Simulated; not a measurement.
Cell and atoms:

```xyz
8
Lattice="11.4474 0.0000 0.0000 0.0000 4.0223 0.0000 0.0000 0.0000 4.4566" Properties=species:S:1:pos:R:3 pbc="T T T"
Sn    7.1149    1.0056    1.6467
Sn    4.3326    3.0167    2.8099
Sn   10.0563    3.0167    3.8750
Sn    1.3912    1.0056    0.5816
S     4.0049    1.0056    0.1008
S     7.4425    3.0167    4.3558
S     1.7188    3.0167    2.3290
S     9.7286    1.0056    2.1275
```

> Work out the structure from the coordinates.

The formula is SnS. Its lattice is primitive orthorhombic, its space group Pnma (No. 62). Counting shared atoms by their share gives 4 Sn, 4 S, or 8 atoms. Each Sn has three S in a trigonal pyramidal arrangement at 2.66 to 2.68 Å. Each S has three Sn in a trigonal pyramidal arrangement at 2.66 to 2.68 Å. The contacts within bonding distance build SnS layers parallel to (100).

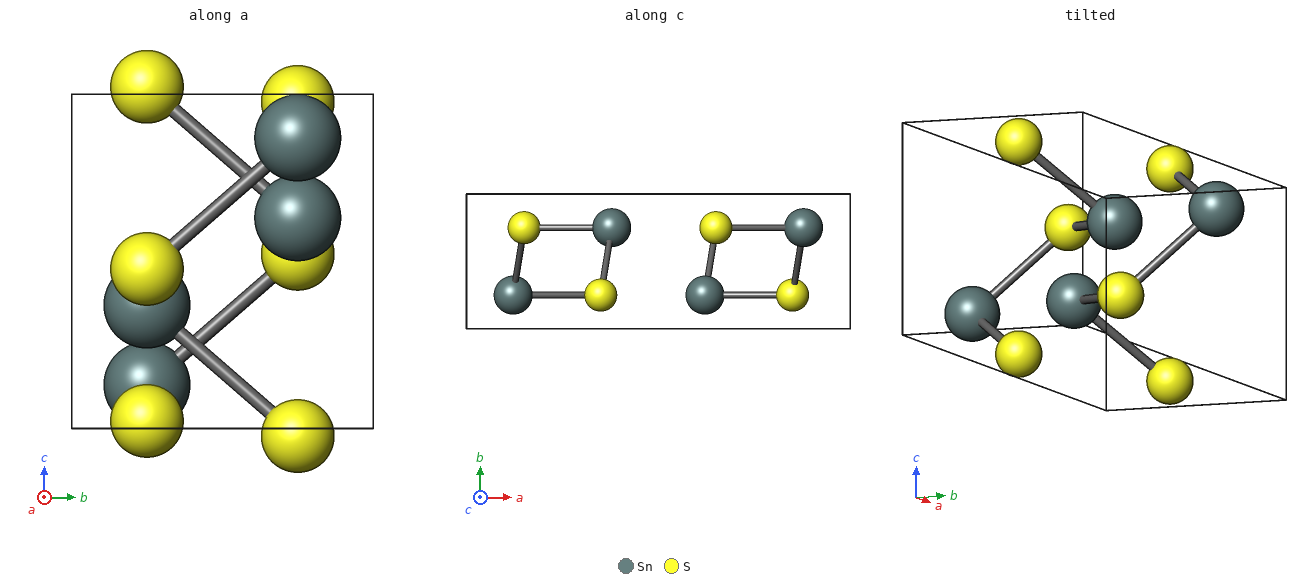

The figure gives a ball-and-stick picture of the atoms, viewed along the a axis, along the c axis and slightly off an axis. Atoms at the boundary of the conventional unit cell (the box) are drawn once for each face, edge or corner they touch. Colours: tin teal, sulfur yellow.

Its origin is a structure listed in the Materials Project. A relaxation with DFT PBE, scalar-relativistic, plane waves, PAW gave the geometry drawn.

Run time: a run of the PBE cell relaxation behind this (8 atoms in its input) needed 43 s on 4 threads of Intel Xeon Platinum 8488C (Sapphire Rapids), with a peak memory of 0.93 GiB. Command: `dft run input.yaml --threads 4 --pin off --max-ram 8192MiB --backend cpu --events-out ev --progress --plain --runs-dir out`. The host was shared with other jobs. The program was a development build.
